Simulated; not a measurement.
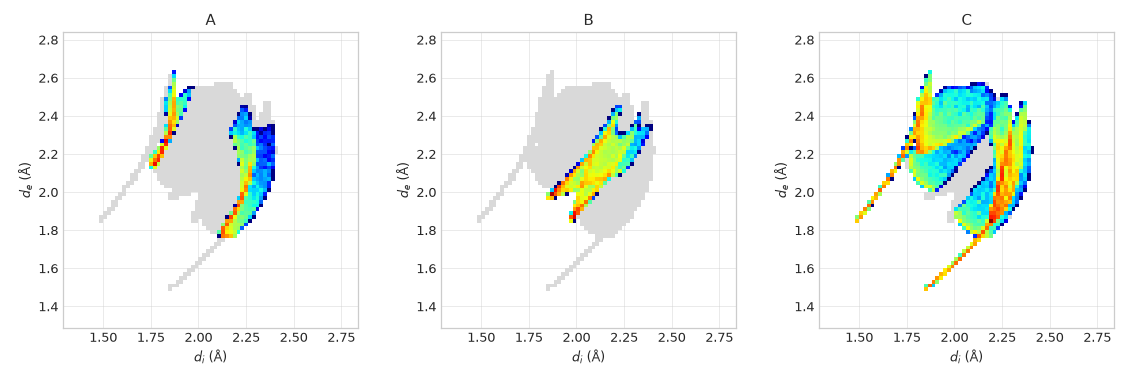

Fingerprint plots of the Hirshfeld surface computed for the COS molecule in CSO (R3m), each panel colouring one kind of contact over the whole plot in grey. The kinds are C···O, C···S, O···S, in shuffled order.

The surface is where the fragment's share of the procrystal density (the sum of the densities of spherically averaged neutral Hartree-Fock atoms) equals one half. d_i and d_e are the distances from the surface to the nearest nucleus inside and outside.

Origin of the cell: the input geometry of an electronic-structure calculation (not necessarily at equilibrium).

```cif
data_structure
_symmetry_space_group_name_H-M 'R3m:H'
_symmetry_Int_Tables_number 160
_cell_length_a 6.5880
_cell_length_b 6.5880
_cell_length_c 6.0706
_cell_angle_alpha 90.000
_cell_angle_beta 90.000
_cell_angle_gamma 120.000
_cell_volume 228.17
loop_
_atom_site_label
_atom_site_type_symbol
_atom_site_symmetry_multiplicity
_atom_site_Wyckoff_symbol
_atom_site_fract_x
_atom_site_fract_y
_atom_site_fract_z
_atom_site_occupancy
C1 C 3 a 0.00000 0.00000 0.79770 1
S1 S 3 a 0.00000 0.00000 0.54100 1
O1 O 3 a 0.00000 0.00000 0.99149 1
```

Which panel shows which contact, and what share of the surface does each take?

A: C···O, 18 % of the area, smallest d_i + d_e about 3.9 Å. B: C···S, 21 % of the area, smallest d_i + d_e about 3.8 Å. C: O···S, 54 % of the area, smallest d_i + d_e about 3.3 Å.

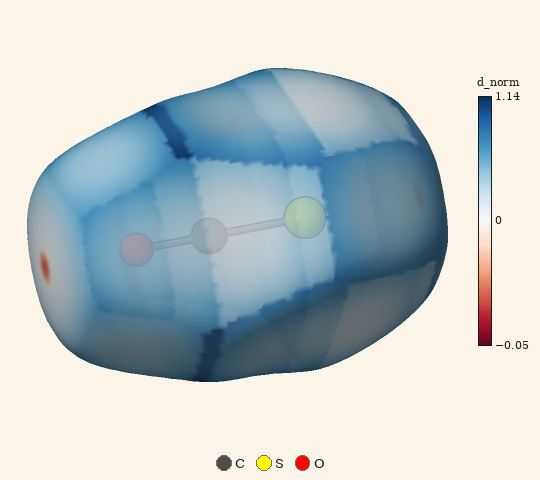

Hirshfeld surface computed for the COS molecule in CSO (R3m), coloured by d_norm.

Run time: the LDA single point behind this (3 atoms in its input) needed 4 s of wall time on one thread (processor not recorded). Command: `dft run input.yaml --threads 1 --pin off --max-ram 1228MiB --backend cpu --events-out ev --progress --plain --runs-dir out`. The program was a development build.
